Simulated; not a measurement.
Ni$_{3}$Ge: several calculations on one system

**1. Relaxation**

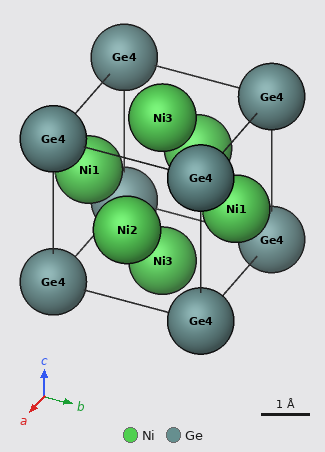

Starting structure of solid Ni3Ge (set up in P4/mmm). The picture is a spheres-only view of the cell of the calculation, seen from a free direction.

Case: biaxial strain in the a-b plane of -3.0 %; c and atoms relaxed.

The calculation used an electronic-structure code, DFT r2SCAN, scalar-relativistic, plane waves, PAW.

Input
```yaml
crystal:
  lattice:
    - [3.4266383868, 0.0, 0.0]
    - [0.0, 3.4266383868, 0.0]
    - [0.0, 0.0, 3.5962039977]
  atoms:
    - { symbol: Ni, position: [0.5, 0.0, 0.5] }
    - { symbol: Ni, position: [0.0, 0.5, 0.5] }
    - { symbol: Ni, position: [0.5, 0.5, 0.0] }
    - { symbol: Ge, position: [0.0, 0.0, 0.0] }
basis:
  ecutwfc: 500
kpoints:
  mp_grid: { grid: [14, 14, 14] }
hamiltonian:
  xc: r2scan
scf:
  occupations: { method: gaussian, width: 0.1 }
output:
  forces: true
  stress: true
  eigenvalues: true
  write_density: true
  write_potential: true
  elf: true
  volumetric_format: npy
relax:
  adjacent_minimum: "off"
  f_tol: 0.008
  max_steps: 40
  cell: { stress_tol: 0.015, fix: [a, b, gamma] }
```

Launched with:
```bash
dft run input.yaml --threads 1 --pin off --max-ram 2560MiB --backend cpu --events-out ev --progress --plain --runs-dir out
```

> Where does the relaxation end?

No atom moves by more than 0.005 Å relative to the cell. Cell: a = b unchanged at 3.427 Å, c 3.596 → 3.643 Å (+1.3 %). Volume +1.3 %. Some distances before and after: Ni1–Ni3 2.484 → 2.501 Å, Ni1–Ge4 2.484 → 2.501 Å. The space group stays P4/mmm (No. 123). Over 4 accepted moves (6 points after the start) the energy falls by 1.9 meV per atom. All forces vanish by symmetry, so only the cell relaxes. The pressure goes from 10.50 to 7.38 GPa. The SCF was repeated twice at an unchanged geometry on a basis and grid sized afresh for the cell, which shifted the energy by 0.2 meV per atom at most. Cost: 3.7 min on 1 thread of Intel(R) Xeon(R) 6975P-C (Granite Rapids), with other jobs on the host, peak memory 0.82 GiB.

History of the run:

```tsv
step	E − E(0), meV/atom	pressure, GPa	volume, Å³/atom	note
0	0.00	10.50	10.557	
1	-1.34	8.98	10.621	
2	-1.79	7.43	10.690	
3	-1.79	7.38	10.692	
4	-1.95	7.39	10.692	same geometry, new basis
5	-1.95	7.38	10.693	
6	-1.95	7.38	10.693	same geometry, new basis
```

After the run, drawn alike:

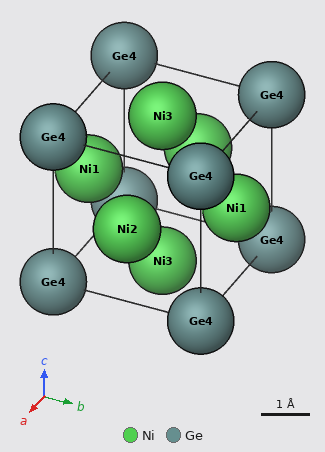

**2. Relaxation**

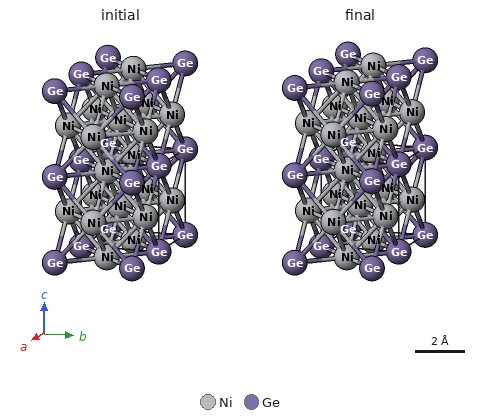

The structure of crystalline Ni3Ge (set up in P4/mmm) before (left) and after (right) a relaxation, at one scale.

A ball-and-stick model of the cell of the calculation, repeated 2 × 1 × 2 with one cell outlined, seen slightly off an axis.

Case: biaxial strain in the a-b plane of -4.5 %; c and atoms relaxed.

All numbers below come from an electronic-structure code, DFT r2SCAN, scalar-relativistic, plane waves, PAW. Settings: plane-wave cutoff 500 eV; k-point mesh 14 × 14 × 14; occupations gaussian; smearing width 0.1 eV; no spin polarisation; cell relaxed at fixed a, b, gamma; force threshold 0.008 eV/Å; at most 40 steps.

### Describe what moved and what it gained.

The atoms keep their places relative to the cell (all moves are under 0.005 Å). The volume changes by +1.9 %, with a = b unchanged at 3.374 Å, c 3.628 → 3.695 Å (+1.9 %). Near-neighbour distances that change, for instance: Ni–Ni 2.477 → 2.502 Å, Ge–Ni 2.477 → 2.502 Å. The space group stays P4/mmm (No. 123). The energy falls by 4.2 meV per atom in 4 accepted moves (6 points after the start). All forces vanish by symmetry, so only the cell relaxes. Pressure: 17.07 GPa at the start and 12.28 GPa at the end. The SCF was repeated twice at an unchanged geometry on a basis and grid sized afresh for the cell, which shifted the energy by 0.2 meV per atom at most. Cost: 3.4 min on 1 thread of Intel(R) Xeon(R) 6975P-C (Granite Rapids), on a shared host, peak memory 0.84 GiB.

**3. Series**

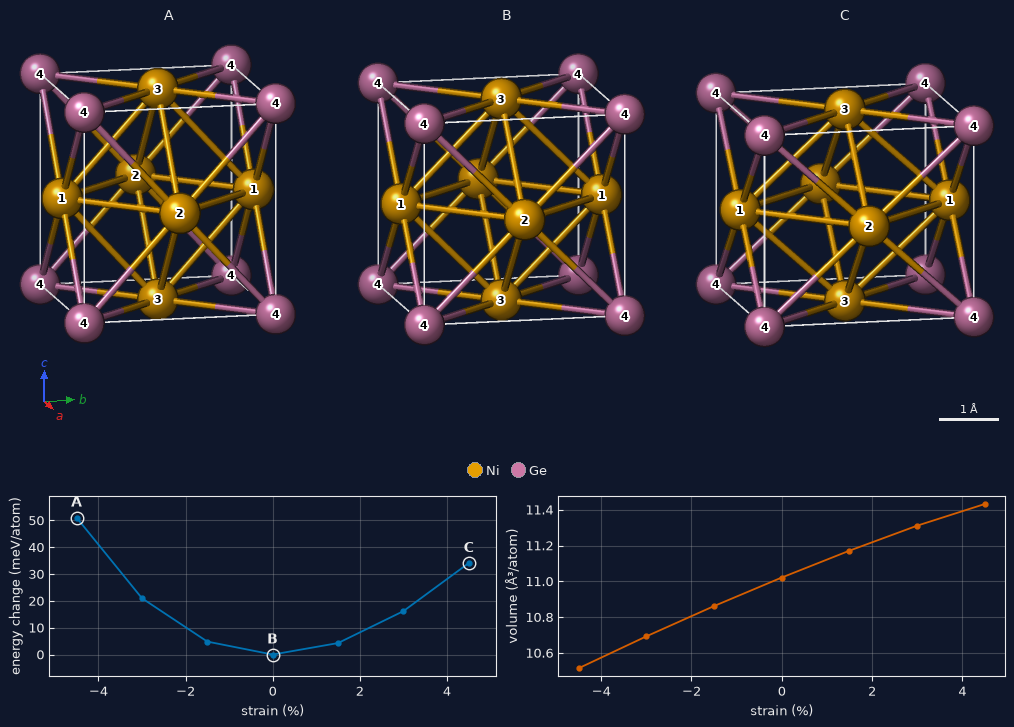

Members of a series of calculations on solid Ni$_{3}$Ge (set up in Pm-3m), marked on the first curve. The picture is a ball-and-stick view of the cell of the calculation, seen slightly off an axis.

Method: DFT r2SCAN, scalar-relativistic, plane waves, PAW. Settings: plane-wave cutoff 500 eV; k-point mesh 14 × 14 × 14; occupations gaussian; smearing width 0.1 eV; no spin polarisation.

Which kind of strain is it, and how does the structure respond?

Biaxial strain in the a–b plane, c and atoms relaxed. A (strain −4.5 %): energy change 51.0 meV/atom, volume 10.51 Å³ per atom. B (strain 0.0 %): energy change 0.0 meV/atom, volume 11.02 Å³ per atom. C (strain 4.5 %): energy change 34.1 meV/atom, volume 11.43 Å³ per atom. The rest compares A with C. The drawn cell changes as follows: a = b 3.374 → 3.692 Å (+9.4 %), c 3.695 → 3.356 Å (−9.2 %); the volume changes by +8.7 %. Among the bonded contacts that change: Ni–Ni 2.386 → 2.610 Å, Ge–Ni 2.386 → 2.610 Å, Ge–Ni 2.502 → 2.494 Å.
